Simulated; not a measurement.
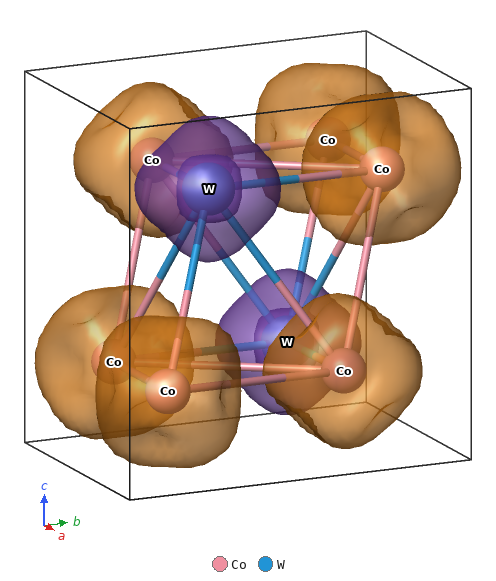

*Co₃W. Isosurfaces of the magnetisation density (up minus down) at +0.02 (orange) and −0.02 e/Å³ (purple), seen slightly off an axis. Sticks mark near contacts.*

Space group P6₃/mmc; spin-polarised.

All numbers below come from DFT PBEsol, scalar-relativistic, plane waves, PAW.

Question: Describe the spin distribution.

Answer: The largest spin moments sit on Co: +0.3 μB (×6) in one cell of 8 atoms, with smaller moments on other sites: W (up to −0.10 μB): parallel moments on the main sites in this solution. The cell of the calculation (8 atoms) carries 1.5 μB of net spin moment.

A run of the PBEsol cell relaxation behind this needed 2.4 min of wall time on 2 threads of Intel Xeon 6975P-C (Granite Rapids). Shared host; development build.
